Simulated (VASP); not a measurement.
```
In Rh
1.0
     3.01200    0.00000    0.00000
     0.00000    3.01200    0.00000
     0.00000    0.00000    3.01200
In Rh
1 1
Direct
  0.50000 0.50000 0.50000
  0.00000 0.00000 0.00000
```

Space group Pm-3m; changed on purpose from its base cell (equal strain along all axes, cell held, atoms relaxed: -6.0 %); computed pressure about 53 GPa in this cell.

Computed with Kohn-Sham DFT of a periodic cell, r2SCAN, VASP PAW PBE potentials, recommended (VASP 6.6.1).

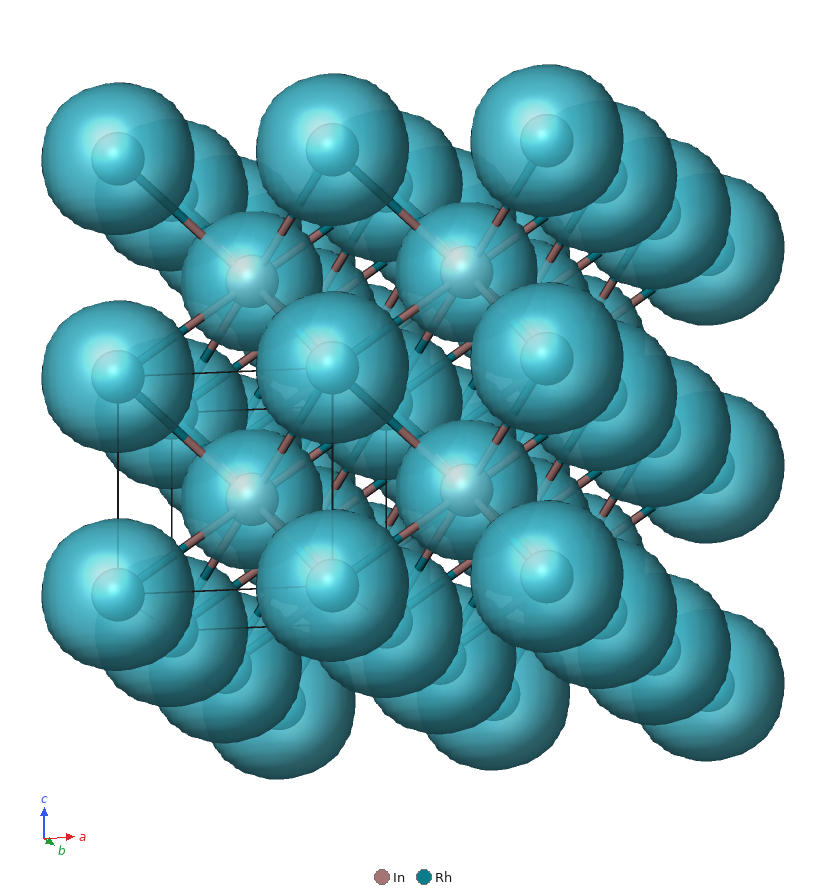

InRh. Isosurface of the valence charge density (pseudo) at 0.6 e/Å³ (cyan), seen at an oblique angle. Sticks mark near contacts.

Which contacts does the surface bridge?

At this value the density breaks into separate islands; it holds about 75 % of the electrons treated as valence. It bridges none of the near contacts. It is pinched off along the shortest In–Rh (2.61 Å) contacts. On the grid the lowest density along these lines, outside the cores, is 0.38 e/Å³ (In–Rh, 2.61 Å).

Run time: the r2SCAN single point behind this (2 atoms in its input) took 2 min of wall time on one MPI rank of AMD EPYC 9R45 (Zen 5). Command: `mpirun -np 1 vasp_std > vasp.out`. The host was shared, so the time is rough.
